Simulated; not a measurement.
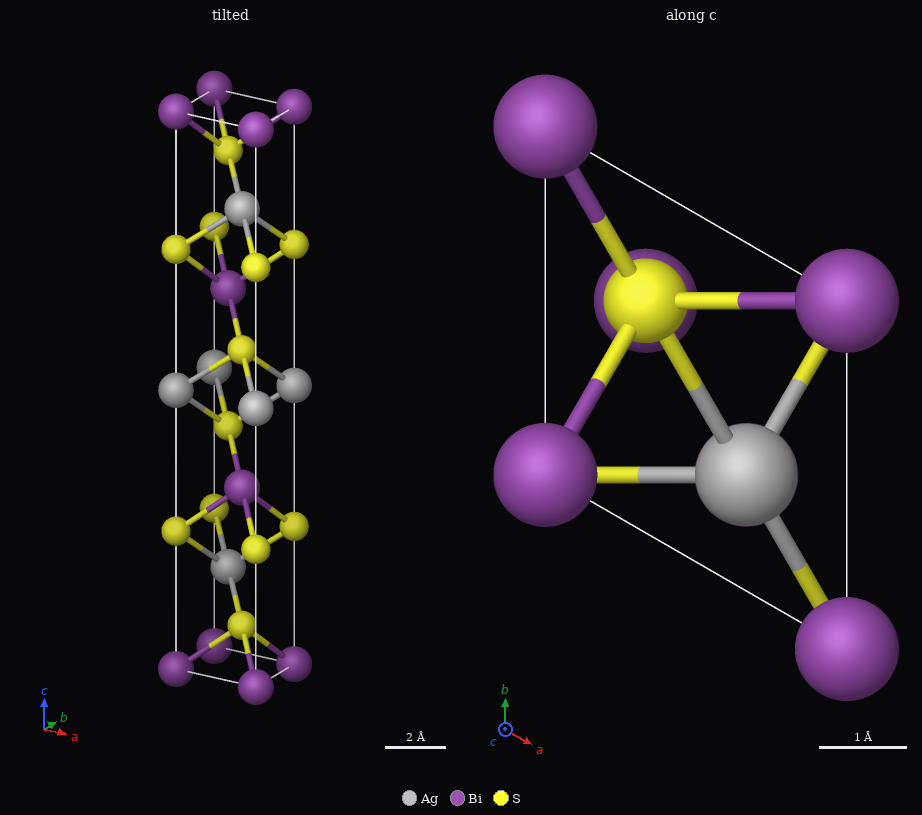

Crystal structure, ball-and-stick style, seen slightly off an axis and along the c axis. The wireframe shows the conventional unit cell. Cell: a = 4.05 Å, b = 4.05 Å, c = 19.09 Å, α = 90.00°, β = 90.00°, γ = 120.00°.

Provenance: a structure listed in the Materials Project. Earlier steps of the study may have refined or changed the cell and positions. It was the input of a calculation with the program.

**What is this?**

Chemical formula AgBiS$_{2}$. The symmetry is that of R-3m (No. 166), on a rhombohedral (trigonal R) lattice. The structure is of the kind named α-NaFeO₂ type. With Z = 3, the cell contains 3 Ag, 3 Bi, 6 S. Each Ag atom is coordinated by six S in an octahedral arrangement at about 2.8 Å. Bi is linked to six S in an octahedral arrangement at about 2.9 Å. About every S there are three Ag and three Bi in an octahedral arrangement (about 2.8 Å to Ag, 2.9 Å to Bi). The bonds build a three-dimensional framework.

All computed values are from DFT PBEsol, scalar-relativistic, plane waves, PAW. Settings: E_cut = 420 eV, k-points about 0.15 Å⁻¹ apart, Gaussian smearing of 0.02 eV, no spin polarisation.

**What is the band gap, if any?**

A semiconductor at this level, with a gap of 0.40 eV, indirect.

**What are the atomic charges by Bader's partition?**

Ag +0.42 e; Bi +1.21 e; S -0.81 e.

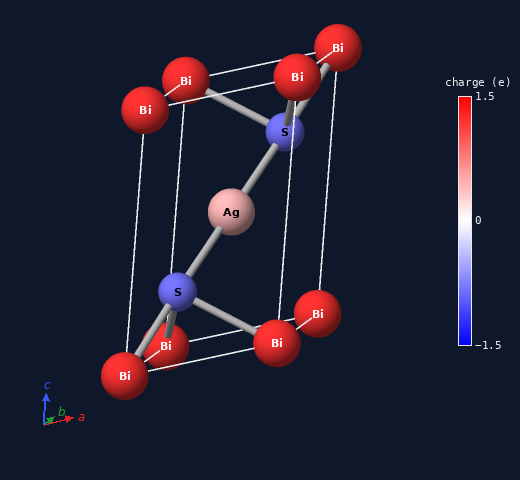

The atoms coloured by those charges. The run's cell of 4 atoms is drawn in a reduced setting, so axes and origin can differ from the first picture.

**Do the forces and the stress vanish for this geometry?**

No. The largest force is 0.07 eV/Å, on S. The pressure is -3.8 GPa, so the cell would contract.

Time and hardware: the PBEsol single point behind this (4 atoms in its input) took 2 min of wall time on one thread of Arm Neoverse V1. Launch command: `dft run input.yaml --threads 1 --pin off --max-ram 2560MiB --backend cpu --events-out ev --progress --plain --runs-dir out`. The host was shared, so the time is rough. The program was a development build.
